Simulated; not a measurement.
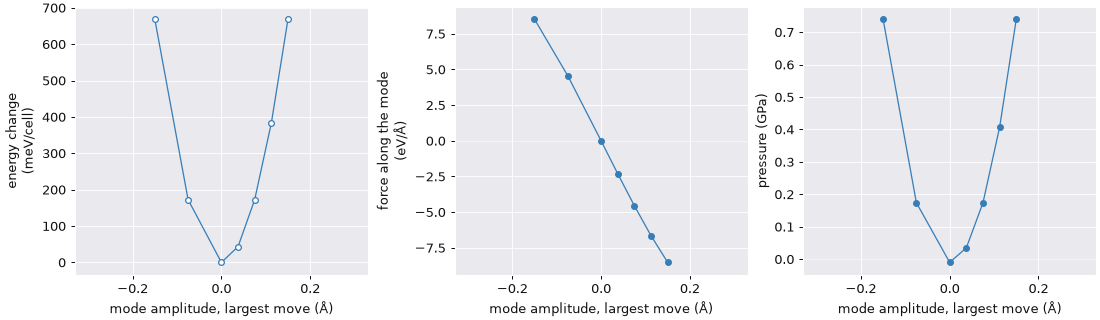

The figure shows the energy change, force along the mode and pressure against mode amplitude for Si₂W, space group P6_222 (No. 180).

The given structure:
```
CELL_PARAMETERS angstrom
4.57609 0.00000 0.00000
-2.28804 3.96301 0.00000
0.00000 0.00000 6.60331
ATOMIC_POSITIONS crystal
Si 0.83618 0.67236 0.50000
Si 0.16382 0.83618 0.83333
Si 0.67236 0.83618 0.16667
Si 0.16382 0.32764 0.50000
Si 0.83618 0.16382 0.83333
Si 0.32764 0.16382 0.16667
W 0.00000 0.50000 0.16667
W 0.50000 0.50000 0.83333
W 0.50000 0.00000 0.50000
```

Displacement pattern for amplitude 1 (x, y, z for each atom, in the order of the cell):
```json
{"atom": "Si1", "x": "0.00", "y": "0.95", "z": "0.00"}
{"atom": "Si2", "x": "0.82", "y": "-0.47", "z": "0.00"}
{"atom": "Si3", "x": "-0.82", "y": "-0.47", "z": "0.00"}
{"atom": "Si4", "x": "0.00", "y": "0.95", "z": "0.00"}
{"atom": "Si5", "x": "0.82", "y": "-0.47", "z": "0.00"}
{"atom": "Si6", "x": "-0.82", "y": "-0.47", "z": "0.00"}
{"atom": "W7", "x": "-0.87", "y": "-0.50", "z": "0.00"}
{"atom": "W8", "x": "0.87", "y": "-0.50", "z": "0.00"}
{"atom": "W9", "x": "0.00", "y": "1.00", "z": "0.00"}
```

How it was computed, with an electronic-structure code: a normal mode of the cell frozen into a crystal at growing amplitude, by plane-wave density functional theory with PAW datasets, free energies less that of the undisturbed cell, pressure positive in compression; scalar-relativistic. Level: PBEsol, no spin polarisation.

- wave cutoff: 420 eV
- k mesh: 12×12×6
- occupations: Gaussian
- smearing width: 0.15 eV
- k shift: (0, 0, 0) (mesh steps)
- start: relaxed

The points at mode amplitude −0.225, −0.075, 0.15 and 0.3 follow from computed ones by symmetry.

The points at mode amplitude −0.3000 Å, −0.2250 Å, 0.1875 Å, 0.2250 Å, 0.2625 Å and 0.3000 Å are left out of the plot. What values does the calculation give there?

```
mode amplitude, largest move (Å)  energy change (meV/cell)  force along the mode (eV/Å)  pressure (GPa)
                         -0.3000                    2259.7                         10.9           3.314
                         -0.2250                    1415.3                         11.1           1.742
                          0.1875                    1018.0                        -10.0           1.180
                          0.2250                    1415.3                        -11.1           1.742
                          0.2625                    1838.8                        -11.4           2.446
                          0.3000                    2259.7                        -10.9           3.314
```

Time and hardware: 9 of the runs behind this (PBEsol single point; inputs of 9 atoms) took 5.6 to 12 s of wall time each (median 5.9 s), on 2 threads of AMD EPYC 9R45 (Zen 5) or Intel Xeon Platinum 8175M (Skylake/Cascade Lake). Launch command: `dft run input.yaml --threads 2 --pin off --max-ram 5120MiB --backend cpu --events-out ev --progress --plain --runs-dir out`. The hosts were shared, and the program was a development build.
